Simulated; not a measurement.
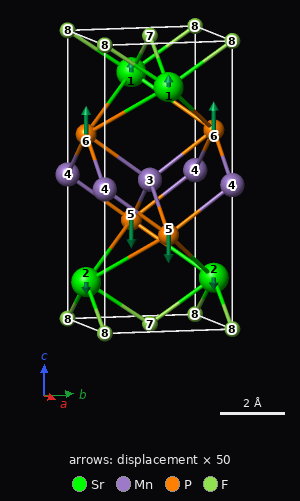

This is a relaxation of a crystal of SrMnPF (set up in P4/nmm). The starting structure is drawn; green arrows show the displacements (the part carried along by the change of the cell is left out), 50 times their true length.

A ball-and-stick model of the cell of the calculation, seen slightly off an axis.

Computed with DFT PBE+U, scalar-relativistic, plane waves, PAW.

Input
```yaml
crystal:
  lattice:
    - [4.17743, 0.0, 0.0]
    - [0.0, 4.17743, 0.0]
    - [0.0, 0.0, 9.122368]
  atoms:
    - { symbol: Sr, position: [0.0, 0.5, 0.8475] }
    - { symbol: Sr, position: [0.5, 0.0, 0.1525] }
    - { symbol: Mn, position: [0.5, 0.5, 0.5], spin: 4.77 }
    - { symbol: Mn, position: [0.0, 0.0, 0.5], spin: 4.77 }
    - { symbol: P, position: [0.0, 0.5, 0.33457] }
    - { symbol: P, position: [0.5, 0.0, 0.66543] }
    - { symbol: F, position: [0.5, 0.5, 0.0] }
    - { symbol: F, position: [0.0, 0.0, 0.0] }
basis:
  ecutwfc: 420
kpoints:
  mp_grid: { grid: [8, 8, 4] }
hamiltonian:
  xc: pbe
  hubbard: { sites: [{ species: Mn, l: d, u_eff: 3.9 }] }
scf:
  occupations: { method: gaussian, width: 0.1 }
output:
  forces: true
  stress: true
  eigenvalues: true
  populations: true
  write_density: true
  write_potential: true
  elf: true
  volumetric_format: npy
magnetization:
  spin_polarized: true
relax:
  adjacent_minimum: "off"
  f_tol: 0.005
  max_steps: 80
  cell: { stress_tol: 0.05 }
```

Command:
```bash
dft run input.yaml --threads 2 --pin off --max-ram 5120MiB --backend cpu --events-out ev --progress --plain --runs-dir out
```

Describe the change and its energy.

The largest moves relative to the cell, 0.018 Å, are those of P5 and P6. P6 goes along +c. By element the largest moves are P 0.018 Å, Sr 0.008 Å. Mn and F stay in place. The drawn cell changes as follows: a = b 4.177 → 4.201 Å (+0.6 %), c 9.122 → 9.076 Å (−0.5 %); the volume changes by +0.6 %. Near-neighbour distances that change, for instance: Mn3–P5 2.577 → 2.593 Å, Sr1–P6 3.389 → 3.395 Å. The space group stays P4/nmm (No. 129). After 2 accepted moves (4 points after the start) the energy has fallen by 0.8 meV per atom. Largest force component: 0.15 eV/Å at the start, 0.00096 eV/Å at the end. The pressure goes from 0.61 to 0.04 GPa. The line search rejected the trial step at point 2 of the run, counted from 0. At 1 point the geometry stayed and the basis and grid were re-selected for the new cell (energy shift of 0.2 meV per atom at most each time). The run may lie on a higher electronic state than the lowest, so the end point isn't shown to be the ground-state structure. The run took 11 min on 2 threads of Intel(R) Xeon(R) Processor @ 2.50GHz (Skylake/Cascade Lake), on a shared host, peak memory 1 GiB.
